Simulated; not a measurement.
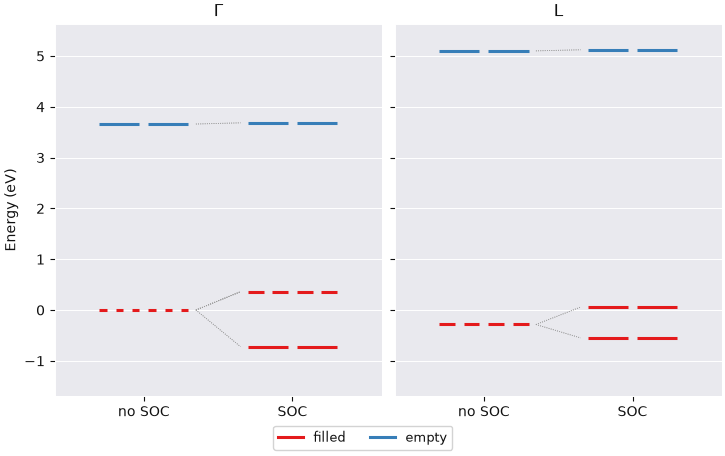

Levels at Γ and L, each bar one state with spin counted. Zero is the valence top without spin-orbit coupling, and the two sets are aligned on the mean of the six top valence states at Γ.

System: rocksalt NaI, space group Fm-3m, 2 atoms in the primitive cell, relaxed with r2SCAN; cubic a = 6.459 Å. Run without spin-orbit coupling: PBE, built-in PAW set, 8×8×8 k mesh, 420 eV cutoff, Fermi-Dirac smearing of 0.02 eV. Run with it: PBE, built-in PAW set, 8×8×8 k mesh, 420 eV cutoff, fixed occupations. Neither carries moments.

> How does spin-orbit coupling split the valence top at Γ?

The threefold valence top at Γ (six states with spin) splits into a fourfold level on top and a twofold one 1.08 eV below it, the split-off level.

> What happens to the direct gaps?

The vertical gap goes from 3.66 to 3.32 eV at Γ and from 5.39 to 5.07 eV at L. A third of the splitting is 0.36 eV, which accounts for the change at Γ: the fourfold level rises by about that much.

> And the smallest gap over all k points computed?

It narrows from 3.66 eV (valence top at Γ, conduction bottom at Γ) to 3.32 eV.

LDA, GGA and most meta-GGA functionals understate gaps.

Of two timed runs behind this (inputs of 2 atoms), the shorter took 1.1 s of wall time and the longer 6.8 s, on 2 to 4 threads of Arm Neoverse V1 or Arm Neoverse V2. For example: PBE single point, 1.1 s on 4 threads. The hosts were shared with other jobs. The program was a development build.
